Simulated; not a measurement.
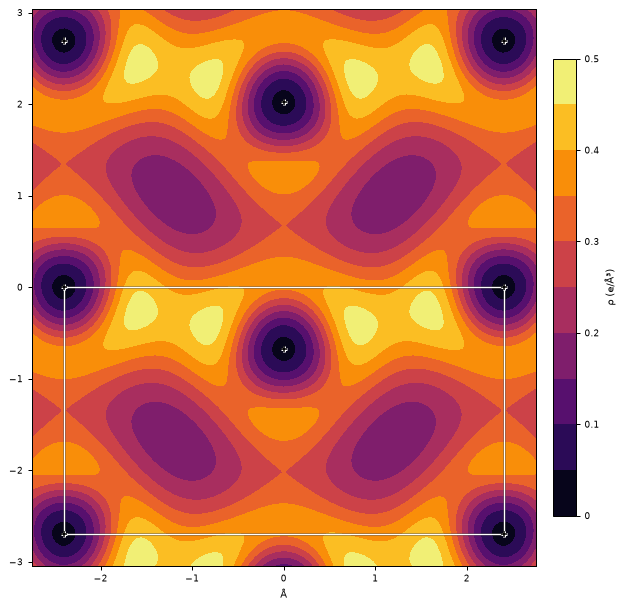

The valence electron density on a plane through atoms (crosses mark nuclei in the plane).

These are results of Kohn-Sham DFT of a periodic cell, HSE06, built-in PAW, not measurements.

Candidates:
A. Sb, a = 3.16 Å, b = 3.16 Å, c = 3.16 Å, α = 90.00°, β = 90.00°, γ = 90.00°. Space group Pm-3m; computed pressure about −3 GPa in this cell.
B. Si, a = 4.81 Å, b = 4.81 Å, c = 2.69 Å, α = 90.00°, β = 90.00°, γ = 90.00°. Space group I4₁/amd; a cell that goes back to a database of computed crystals (as listed there, or changed since), not necessarily the ambient phase; computed pressure about −3 GPa in this cell.
C. As, a = 3.68 Å, b = 3.68 Å, c = 10.33 Å, α = 90.00°, β = 90.00°, γ = 120.00°. Space group R-3m; not relaxed (largest force 0.5 eV/Å); computed pressure about 7 GPa in this cell.

> Which system is this?

Candidate B: Si on the (010) plane of the conventional cell, which holds Si. Si–Si (2.50 Å): ρ at the midpoint is about 0.44 e/Å³.

Wall times: HSE06 band structure, 25 s; HSE06 single point (2 runs, 2 atoms), 25 to 29 s each. They ran on one NVIDIA H100 GPU, with 2 threads of AMD EPYC 7R13 (Zen 3). This isn't a like-for-like benchmark. The hosts were shared, so the times are rough. The program was a development build.
